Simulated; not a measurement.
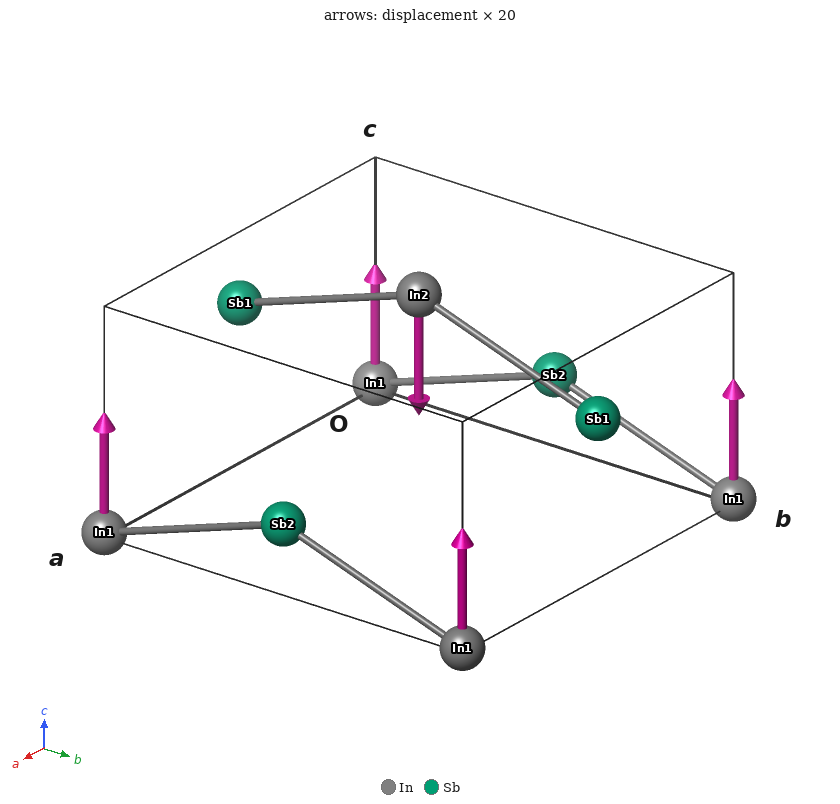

Crystal: InSb, the end point of a relaxation at fixed volume with DFT PBEsol, scalar-relativistic, plane waves, PAW. The structure has space group Pmmn, No. 59, origin choice 1, but lies close to a more symmetric one; the arrows, set on the atoms' surfaces, show each atom's displacement from its place in that idealised structure, magnified. All values are computed from the atomic coordinates in the standard setting (tolerance 0.002 Å).

```yaml
crystal:
  lattice:
    - [5.64980, 0.00000, 0.00000]
    - [0.00000, 5.71822, 0.00000]
    - [0.00000, 0.00000, 3.23102]
  atoms:
    - { symbol: In, position: [0.00000, 0.00000, 0.02199] }
    - { symbol: In, position: [0.50000, 0.50000, 0.97801] }
    - { symbol: Sb, position: [0.50000, 0.00000, 0.69170] }
    - { symbol: Sb, position: [0.00000, 0.50000, 0.30830] }
```

Q: Which is the most symmetric group that a search with looser tolerances finds (in steps up to 1 Å, at an angle tolerance of 8°, moving no atom by more than 0.6 Å)?

A: P4/nmm (No. 129), tetragonal, found at a tolerance of 0.40 Å. The actual group is a subgroup of index 2: the point group loses a factor 2 (4/mmm to mmm), and all translations are kept.

Q: How large is the distortion?

A: Largest displacements (atoms of each element counted in list order): In2 0.07 Å, In1 0.07 Å, Sb1 0.00 Å, Sb2 0.00 Å; root mean square 0.05 Å; the largest principal strain of the cell against the idealised metric is 0.6 %.

Cost: the PBEsol fixed-volume relaxation behind this (4 atoms in its input) took 17 s on 4 threads of Arm Neoverse V2, with a peak memory of 0.6 GiB. Command: `dft run input.yaml --threads 4 --pin off --max-ram 4096MiB --backend cpu --events-out ev --progress --plain --runs-dir out`. The host was shared, so the time is rough. The program was a development build.
